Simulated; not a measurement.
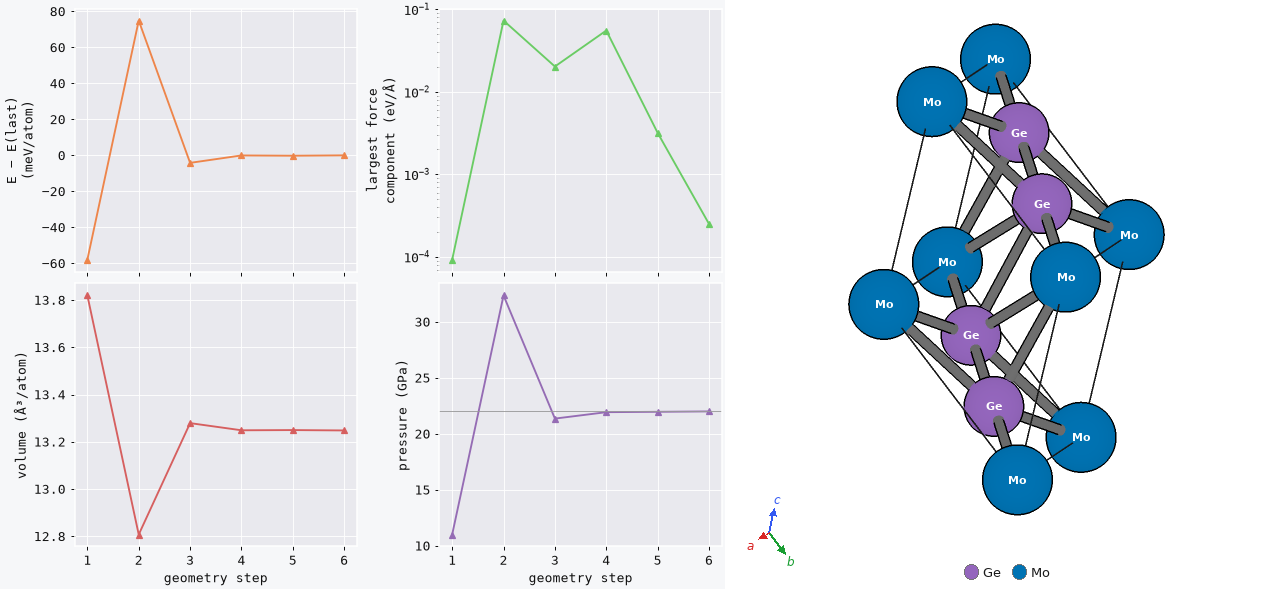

Beside the plot: the structure at the start.

History of a geometry optimisation. The run: Ge$_{2}$Mo (I4/mmm, 3 atoms in the cell), by the program, DFT LDA, scalar-relativistic, plane waves, PAW; cutoff 420 eV, 18×18×18 k-mesh, Fermi–Dirac smearing of 0.15 eV. Atoms and cell relax. A closing SCF on a freshly chosen basis isn't drawn.

The optimisation met its thresholds at geometry 6, counting the start as the first. The energy of the last step lies about 58 meV/atom above the first, with a rise at steps 2 and 4. The target is 22 GPa, so the enthalpy and not the energy is minimised. The largest force component goes from about 9 × 10⁻⁵ eV/Å at the start to 2.5 × 10⁻⁴ eV/Å at the end, with a peak of 0.073 eV/Å at step 2. The volume shrinks from 13.82 to 13.25 Å³ per atom (−4.1 %), overshooting to 12.81 at step 2, as the pressure goes from 11 GPa to about 22 GPa.

Timing: the LDA cell relaxation behind this (3 atoms in its input) took 7 min of wall time on one thread of Arm Neoverse N1. The host was shared with other jobs. The program was a development build.
